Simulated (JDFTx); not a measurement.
## Energy of HgS along an even scaling of the cell

System: HgS (F-43m, 2 atoms in the cell).
Method: Kohn-Sham DFT of a periodic cell, PBEsol, PseudoDojo-SR-PBEsol-0.4.1-standard, no spin polarisation (JDFTx 1.7.0 (patched build)).

The 7 runs differ only in the geometry, by an even scaling of the cell at fixed fractional positions. The structure derives from an entry of the Crystallography Open Database.

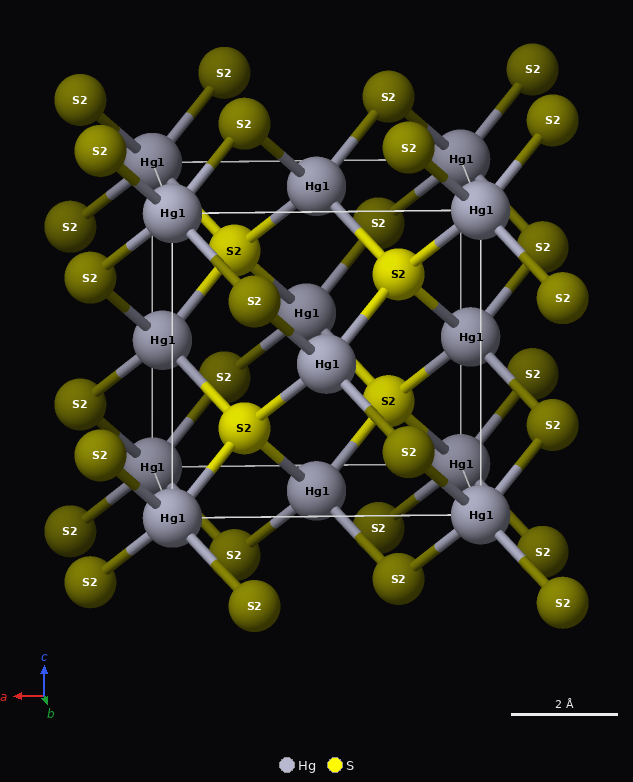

Figure 1. The structure of run 4 (ball-and-stick view of the cell 4 times as large as that of the calculation, set on its symmetry axes, seen at an oblique angle; neighbours outside the cell are drawn fainter; atoms are numbered from 1 in the order of the input). An atom can appear more than once, as a periodic image.

## Input of run 4
```
lattice \
    0.0000000000     5.5290551817     5.5290551817 \
    5.5290551817     0.0000000000     5.5290551817 \
    5.5290551817     5.5290551817     0.0000000000
coords-type Lattice
ion Hg     0.0000000000     0.0000000000     0.0000000000 1
ion S      0.7500000000     0.7500000000     0.7500000000 1

ion-species pseudo/Hg.upf
ion-species pseudo/S.upf
elec-cutoff 33 264
elec-ex-corr gga-PBEsol
kpoint-folding 8 8 8
elec-smearing Fermi 0.0018374661
elec-n-bands 19
electronic-SCF nIterations 100 energyDiffThreshold 1e-09
electronic-minimize nIterations 30 energyDiffThreshold 1e-7
forces-output-coords Cartesian

dump-name run.$VAR
dump End Ecomponents EigStats BandEigs Kpoints Forces Stress ElecDensity Dtot KEdensity
```

Command:
```bash
jdftx -c 1 -i HgS.in -o HgS.out
```

Run 3 differs from it as follows:
```diff
-    0.0000000000     5.5290551817     5.5290551817 \
-    5.5290551817     0.0000000000     5.5290551817 \
-    5.5290551817     5.5290551817     0.0000000000
+    0.0000000000     5.4919463107     5.4919463107 \
+    5.4919463107     0.0000000000     5.4919463107 \
+    5.4919463107     5.4919463107     0.0000000000
```

## Results, with one run withheld

| run | volume per atom (Å³) | free energy per atom, from the lowest run given (meV) | pressure (GPa) |
| --- | --- | --- | --- |
| 1 | 23.544 | 27.27 | 5.29 |
| 2 | 24.045 | 13.41 | 3.58 |
| 3 | 24.546 | ? | ? |
| 4 | 25.047 | 0.30 | 0.70 |
| 5 | 25.548 | 0.00 | −0.51 |
| 6 | 26.049 | 3.26 | −1.58 |
| 7 | 26.550 | 9.68 | −2.54 |

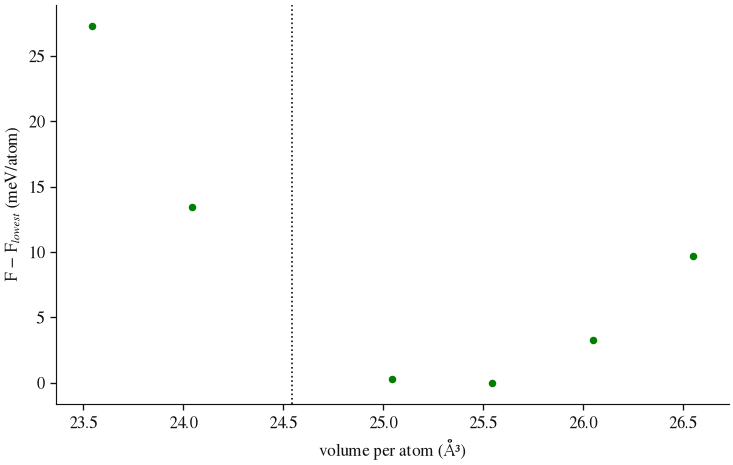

Figure 2. Free energy per atom of the runs given; the dotted line marks run 3.

Estimate the energy of run 3 from the others.

A cubic polynomial in V^(−2/3) (the Birch–Murnaghan form), fitted to the 6 runs given, misses them by under 0.01 meV per atom. With x = V^(−2/3) − 0.11667 Å⁻², it reads F = 0.11299 + 1195 x + 8.069e+05 x² + 3.1607e+06 x³ (meV per atom). At run 3 it gives 4.61 meV per atom, and the run itself gives 4.61. The slope of the fit gives a pressure −dF/dV of 2.07 GPa there, and the run prints 2.06 GPa. The fit has its minimum at 25.335 Å³ per atom, where V d²F/dV² gives 60.4 GPa: the bulk modulus at this level, since symmetry fixes the shape and the positions.

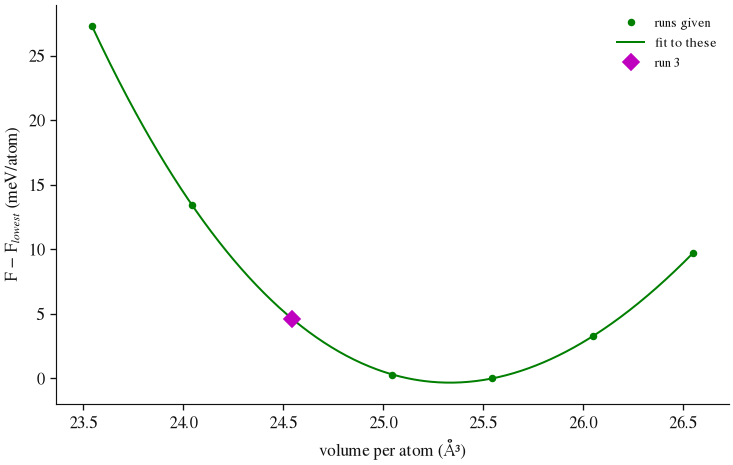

Figure 3. The fit and the withheld run.

## Some lines of the output (run 3)
```
[...]
unit cell volume = 331.29
     Etot =     -166.4258612403247639
        F =     -166.4258831769859626
	HOMO-LUMO gap: +0.027460
	Optical gap  : +0.033352 at state 1 ( [ +0.000000 +0.000000 +0.125000 ] spin 0 )
```

Notes: Spin–orbit coupling is left out, which matters for Hg.

Timing: 7 timed runs behind this (PBEsol equation of state; inputs of 2 atoms) took 65 s to 1.9 min of wall time each (median 99 s), on one thread of AMD EPYC 7R43 (Zen 3). The hosts were shared with other jobs, which can slow a run.
